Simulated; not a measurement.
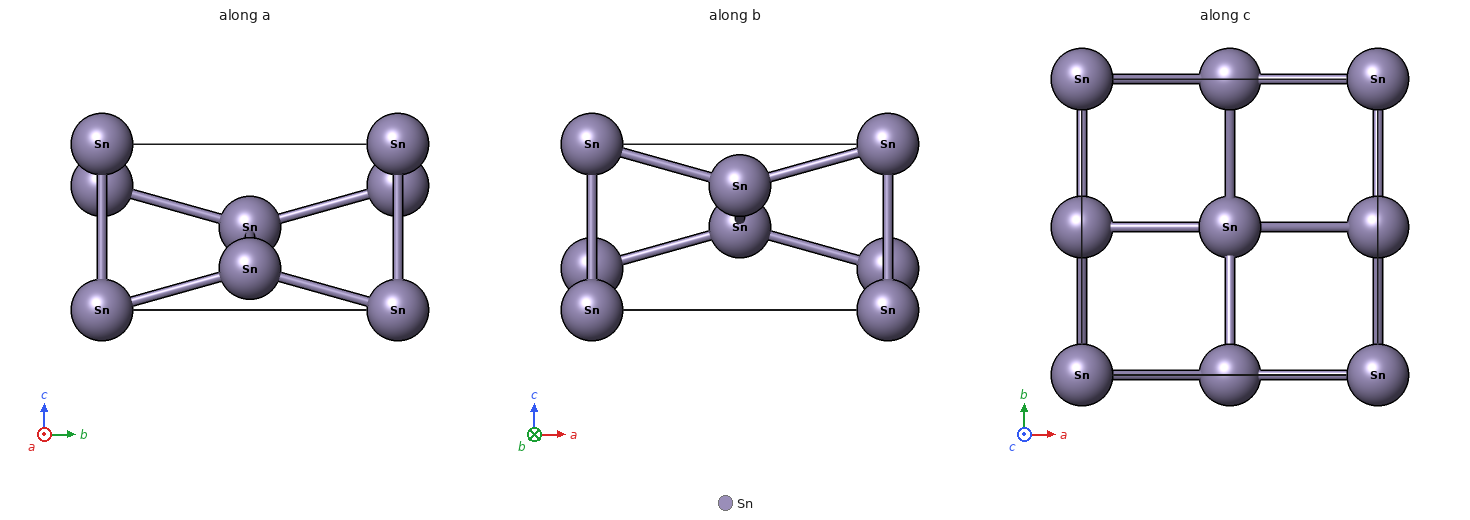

An orthographic ball-and-stick view of the structure, along the a axis, along the b axis and along the c axis. One conventional unit cell is framed, with atoms on its boundary repeated.

Unit-cell dimensions: a = 5.45 Å, b = 5.45 Å, c = 3.06 Å, α = 90.00°, β = 90.00°, γ = 90.00°.

The composition is Sn.

Identify the Bravais lattice.

Answer. Body-centred tetragonal.

Space group?

Answer. I4_1/amd (No. 141), with Sn on 4a.

Structure type?

Answer. Β-tin type.

Does the bonding give isolated units, chains, sheets or a framework?

Answer. The bonds build a three-dimensional framework.

Its origin is a structure listed in the Materials Project, with elements exchanged, so it need not be a known form of the compound. The cell was then strained or its atoms displaced on purpose. A calculation with the program used it as input.

At this level of theory the cell isn't at rest (compressed, at 18 GPa), so its distances can differ from those at equilibrium, the more so the softer the solid.

Timing: the PBE single point behind this (2 atoms in its input) took 18 s of wall time on one thread (processor not recorded). The program was a development build.
